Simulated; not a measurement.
**W₃Si: geometry relaxation (part 2 of 2)**

The same run, continued: W₃Si (Im-3m, 4 atoms in the cell); DFT PBE, scalar-relativistic, plane waves, PAW, no spin polarisation; cutoff 420 eV, 12×12×12 k-mesh, Gaussian smearing of 0.1 eV. The structure derives from a Materials Project entry.

Geometry of the input (Å; fractional positions):
```
-2.6062  2.6062  2.6062
2.6062  -2.6062  2.6062
2.6062  2.6062  -2.6062
Si 0.0000  0.0000  0.0000
W  0.5000  0.5000  0.0000
W  0.5000  0.0000  0.5000
W  -0.0000  0.5000  0.5000
```

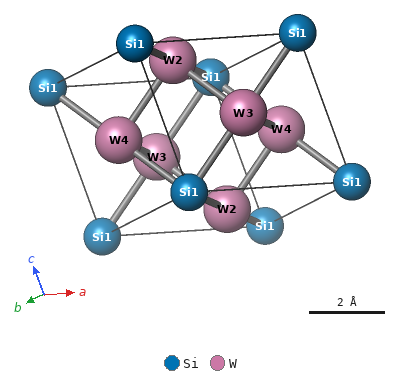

Fig. 1: The geometry at step 3 of the log (ball-and-stick view of the cell of the calculation, seen at an oblique angle; atoms are numbered from 1 in the order of the input).

```
basis re-selected at this cell: Δ(F+E_penalty+E_count) = +5.572e-5 eV, ΔP = -0.000 GPa vs the last step (what re-selecting the basis moved, of the pressure what is left beyond the Pulay correction that the steps carried, after the strain that the cell walked since its last selection, with what the two solves' SCF thresholds leave and, on support functions, any second-order correction that the steps lacked; it is no measure of the basis error at this ecutwfc). This SCF's stress stands 2.95e-3 GPa from its target on what of the cell is left free (relax.cell.stress_tol is 5.00e-2 GPa) and its largest allowed force component is 7.60e-29 eV/Å (relax.f_tol is 5.00e-3 eV/Å): within both
SCF converged after 7 iterations
Free energy (F): -31784.892510 eV
Harris-Foulkes:  -31784.892510 eV  (|F-HF|=1.46e-11)
Internal energy: -31784.865008 eV  (E = F + TS)
E sigma→0 (E₀):  -31784.878759 eV
Entropy (-TS):   -0.027502 eV (-6.875 meV/atom)
Fermi energy:    16.747136 eV
--- Per-component energies (eV) ---
  E_band       = -430.411635
  E_kinetic    = 1386.421418
  E_local      = -2675.558993  (includes V_loc(G=0)·N_el)
  E_nonlocal   = 34.766408
  E_hartree    = 980.185097
  E_xc         = -851.965742
  E_vxc        = -758.012736  (∫ρ·V_xc dr)
  E_paw        = -26201.391372  (= ΣΔE_a)
  E_vpaw       = -378.397746  (= ΣTr[D̂ρ^β])
  E_aug_tail   = -0.000179  (compensation charges beyond the density's cutoff)
  E_ewald      = -4457.321644
  E_smearing   = -0.027502  (= −TS)
  E_closure    = 0.000000  (closes the sum)
  Σ components = -31784.892510   (vs F -31784.892510, Δ=0.00e0)
--- Forces (eV/Å), atoms counted from 1 ---
  atom   1  Si    -0.00000000    -0.00000000     0.00000000
  atom   2  W      0.00000000    -0.00000000    -0.00000000
  atom   3  W      0.00000000    -0.00000000     0.00000000
  atom   4  W      0.00000000    -0.00000000     0.00000000
  max |Σ_I F_I| component: 2.68e-28 eV/Å
--- Stress (GPa, compression-positive) ---
       -0.002951       0.000000      -0.000000
        0.000000      -0.002951      -0.000000
        0.000000      -0.000000      -0.002951
  P = ⅓ Tr σ = -0.0030 GPa (-0.030 kbar)
--- Band table (eV; the first three rows and the last of 72) ---
  k-point 0: bands = ["-57.1722", "-57.0069", "-57.0069", "-21.9842", "-21.9842", "-21.9842", "-21.4363", "-21.4363", "-21.4363", "-20.6298", "-20.6298", "-20.6298", "6.3883", "12.1012", "12.1012", "12.1012", "12.1886", "12.9562", "12.9562", "16.4235", "16.4235", "16.4235", "17.1807", "17.1807", "18.6853", "18.6853", "18.6853", "20.5052"]
  k-point 1: bands = ["-57.1696", "-57.0094", "-57.0070", "-21.9846", "-21.9637", "-21.9625", "-21.4384", "-21.4358", "-21.4349", "-20.6553", "-20.6539", "-20.6304", "6.4785", "12.1118", "12.1127", "12.1819", "12.2468", "12.9927", "13.0464", "15.6918", "16.0911", "16.4174", "17.5092", "17.9153", "18.5511", "18.6983", "18.7440", "20.2129"]
  k-point 2: bands = ["-57.1623", "-57.0167", "-57.0072", "-21.9856", "-21.9032", "-21.8987", "-21.4441", "-21.4347", "-21.4312", "-20.7293", "-20.7241", "-20.6318", "6.7416", "12.0063", "12.1441", "12.4219", "12.4973", "13.1190", "13.3038", "14.8212", "15.6616", "16.4106", "17.9438", "18.1066", "18.1264", "18.8868", "19.4321", "19.4958"]
  k-point 71: bands = ["-57.1155", "-57.1155", "-56.9548", "-22.0237", "-22.0237", "-22.0237", "-21.3992", "-21.3992", "-21.3992", "-20.6353", "-20.6353", "-20.6353", "7.8993", "12.1037", "12.1037", "13.3974", "13.7365", "13.7365", "13.7365", "14.0175", "14.0175", "14.0175", "16.7669", "16.7669", "17.8878", "17.8878", "17.8878", "20.3030"]
--- Relaxed structure (3 steps of the walk, 2 accepted, 1 SCFs on fresh bases) ---
  F+E_penalty+E_count = -31784.89251008 eV   max|allowed force component| = 7.596e-29 eV/Å   (the final SCF, on the basis selected at the relaxed cell)
  cell:  # Å, volume = 70.6100 Å³
    - [-2.60376619081528, 2.60376619081528, 2.60376619081528]
    - [2.60376619081528, -2.60376619081528, 2.60376619081528]
    - [2.60376619081528, 2.60376619081528, -2.60376619081528]
  atoms:
    - { symbol: Si, position: [-8.401311694370203e-48, -1.190185823369112e-46, -1.4982339188293529e-46] }
    - { symbol: W, position: [0.49999999999999994, 0.49999999999999994, 2.232741460427333e-35] }
    - { symbol: W, position: [0.49999999999999994, -1.5532114507321994e-35, 0.49999999999999994] }
    - { symbol: W, position: [-3.203498617128031e-35, 0.49999999999999994, 0.49999999999999994] }
```

Trajectory as extended XYZ (Å, eV, eV/Å), 4 frames, from step=1 to step=4
```
4
Lattice="-2.6062 2.6062 2.6062 2.6062 -2.6062 2.6062 2.6062 2.6062 -2.6062" Properties=species:S:1:pos:R:3:forces:R:3 step=1 energy=-31784.89218 pressure_GPa=-0.53
Si    0.0000    0.0000    0.0000    0.0000   0.0000   0.0000
W     0.0000    0.0000    2.6062    0.0000   0.0000   0.0000
W     0.0000    2.6062    0.0000    0.0000   0.0000   0.0000
W     2.6062    0.0000    0.0000    0.0000   0.0000   0.0000
4
Lattice="-2.6008 2.6008 2.6008 2.6008 -2.6008 2.6008 2.6008 2.6008 -2.6008" Properties=species:S:1:pos:R:3:forces:R:3 step=2 energy=-31784.89216 pressure_GPa=0.65 accepted=F
Si    0.0000    0.0000    0.0000    0.0000   0.0000   0.0000
W     0.0000    0.0000    2.6008    0.0000   0.0000   0.0000
W     0.0000    2.6008    0.0000    0.0000   0.0000   0.0000
W     2.6008    0.0000    0.0000    0.0000   0.0000   0.0000
4
Lattice="-2.6038 2.6038 2.6038 2.6038 -2.6038 2.6038 2.6038 2.6038 -2.6038" Properties=species:S:1:pos:R:3:forces:R:3 step=3 energy=-31784.89257 pressure_GPa=-0.00
Si    0.0000    0.0000    0.0000    0.0000   0.0000   0.0000
W     0.0000    0.0000    2.6038    0.0000   0.0000   0.0000
W     0.0000    2.6038    0.0000    0.0000   0.0000   0.0000
W     2.6038    0.0000    0.0000    0.0000   0.0000   0.0000
4
Lattice="-2.6038 2.6038 2.6038 2.6038 -2.6038 2.6038 2.6038 2.6038 -2.6038" Properties=species:S:1:pos:R:3:forces:R:3 step=4 energy=-31784.89251 pressure_GPa=-0.00
Si    0.0000    0.0000    0.0000    0.0000   0.0000   0.0000
W     0.0000    0.0000    2.6038    0.0000   0.0000   0.0000
W     0.0000    2.6038    0.0000    0.0000   0.0000   0.0000
W     2.6038    0.0000    0.0000    0.0000   0.0000   0.0000
```

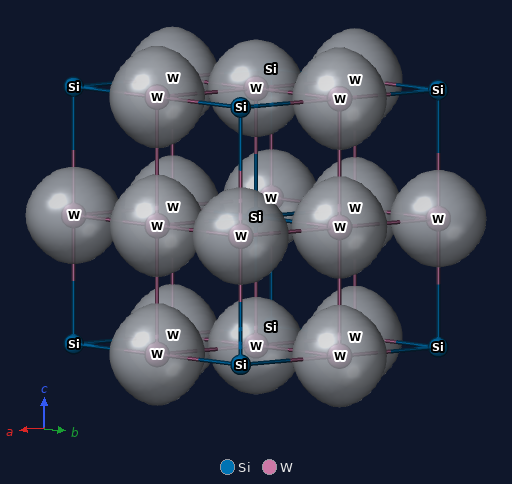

Fig. 2: Isosurface of the valence charge density (pseudo) at 0.8 e/Å³ (grey), seen at an oblique angle. Sticks mark near contacts. The outline is the cell set on symmetry axes. At this value the density breaks into separate islands; it holds about 60 % of the electrons treated as valence (semicore included). It is pinched off along the Si–W (2.60 Å) and W–W (2.60 Å) contacts. On the grid the lowest density along these lines, outside the cores, is 0.4 e/Å³ (Si–W, 2.60 Å) and 0.55 e/Å³ (W–W, 2.60 Å). The plotted fields are those of the smooth pseudo-waves, so they aren't physical inside the PAW spheres.

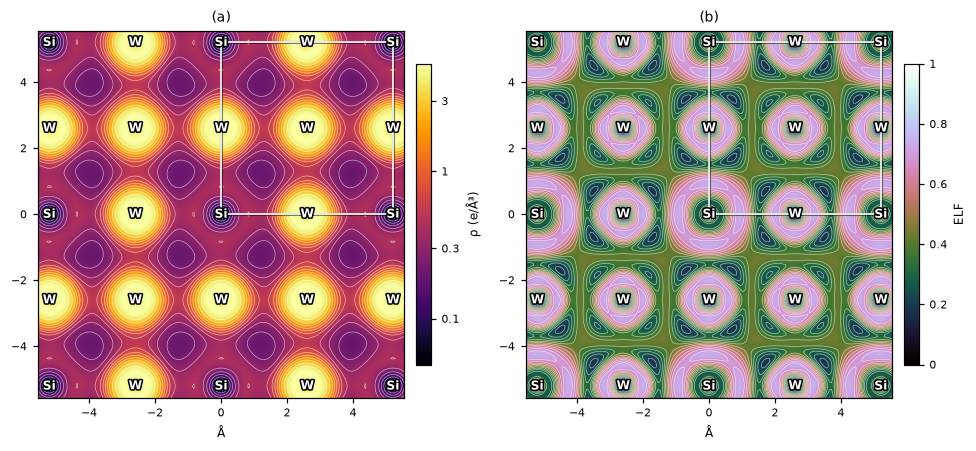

Fig. 3: (a) valence charge density (pseudo); (b) electron localisation function on the (001) plane of the conventional cell. Atoms in the plane: Si and W. Si–W (2.60 Å): the density is about 0.41 e/Å³ at the midpoint; the ELF is about 0.45 at the midpoint. W–W (2.60 Å): ρ at the midpoint is about 0.55 e/Å³; the ELF is about 0.40 at the midpoint (no shared electron pair). Away from the nuclei the density in this plane falls to 0.19 e/Å³ at its lowest. The strong features right at W lie inside the PAW spheres (semicore, d or f shells) and say nothing about bonding.

Key numbers

```json
{"quantity": "outcome", "value": "converged"}
{"quantity": "space group (tolerance 0.01 Å)", "value": "Im-3m (229)"}
{"quantity": "electrons treated", "value": "46"}
{"quantity": "free energy", "value": "−31784.8925 eV"}
{"quantity": "Fermi energy", "value": "16.747 eV"}
{"quantity": "gap on the k-point mesh", "value": "none (metallic)"}
{"quantity": "pressure", "value": "0.00 GPa"}
{"quantity": "final volume", "value": "70.61 Å³"}
{"quantity": "largest force (length of the vector) at the end", "value": "under 0.001 eV/Å"}
{"quantity": "final cell", "value": "a = 4.510 Å, b = 4.510 Å, c = 4.510 Å, α = 109.47°, β = 109.47°, γ = 109.47°"}
{"quantity": "hardware", "value": "2 threads of Arm Neoverse V2, 24 GiB of memory available, shared host"}
{"quantity": "wall time", "value": "14 s (CPU time 27 s)"}
{"quantity": "peak memory", "value": "0.42 GiB"}
```

Notes

Spin–orbit coupling is left out, which matters for W.
